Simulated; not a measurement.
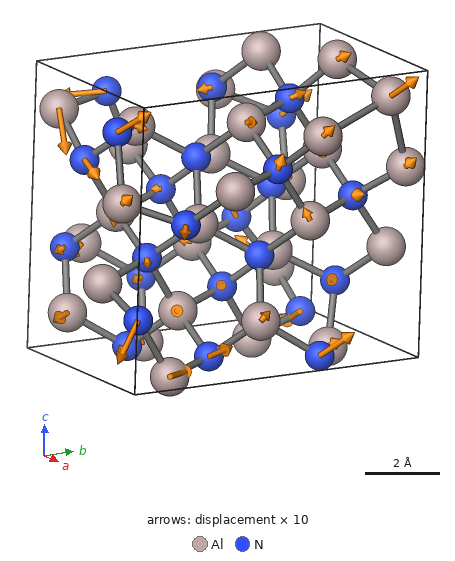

A relaxation of a defect cell of composition Al₂₅N₂₄ (cell charge +2). The starting structure is drawn; orange arrows show the displacements, 10 times their true length.

Style: ball-and-stick. Shown: the cell of the calculation, slightly off an axis.

Case: Al interstitial, charge +2, atoms relaxed at the host's cell.

Computed with DFT PBE, scalar-relativistic, plane waves, PAW. Set-up: plane-wave cutoff 420 eV; k-point mesh 2 × 2 × 2; occupations gaussian; smearing width 0.01 eV; mesh shifted by (0.5, 0.5, 0.5); collinear spin; atoms relaxed in a fixed cell; force threshold 0.025 eV/Å; at most 45 steps.

> What did the optimiser do to the structure, and how much energy did it gain?

Over 5 accepted moves (6 points after the start) the energy falls by 0.856 eV per cell of the calculation. The largest force component goes from 2.1 to 0.0063 eV/Å. The line search rejected the trial step at point 3 of the run, counted from 0. The largest moves, 0.15 Å, are those of Al atoms. Largest moves by element: Al 0.15 Å, N 0.13 Å. The cell stays as it was. Near-neighbour distances that change, for instance: Al–N 2.326 → 2.186 Å, Al–N 1.890 → 1.844 Å, Al–N 1.859 → 1.902 Å, Al–N 1.852 → 1.885 Å. Bond angles that change, for instance: Al–N–Al 101.9° → 114.8°, N–Al–Al 84.8° → 76.6°, N–Al–N 123.2° → 115.4°. Cost: 50 s on 4 threads of Intel(R) Xeon(R) 6975P-C (Granite Rapids), with other jobs on the host, peak memory 1.7 GiB.

Limits of the set-up: the periodic images lie only 8.0 Å apart, so the values are limited by the cell's size; the cell is charged, on a uniform background, and energies carry no finite-size correction.
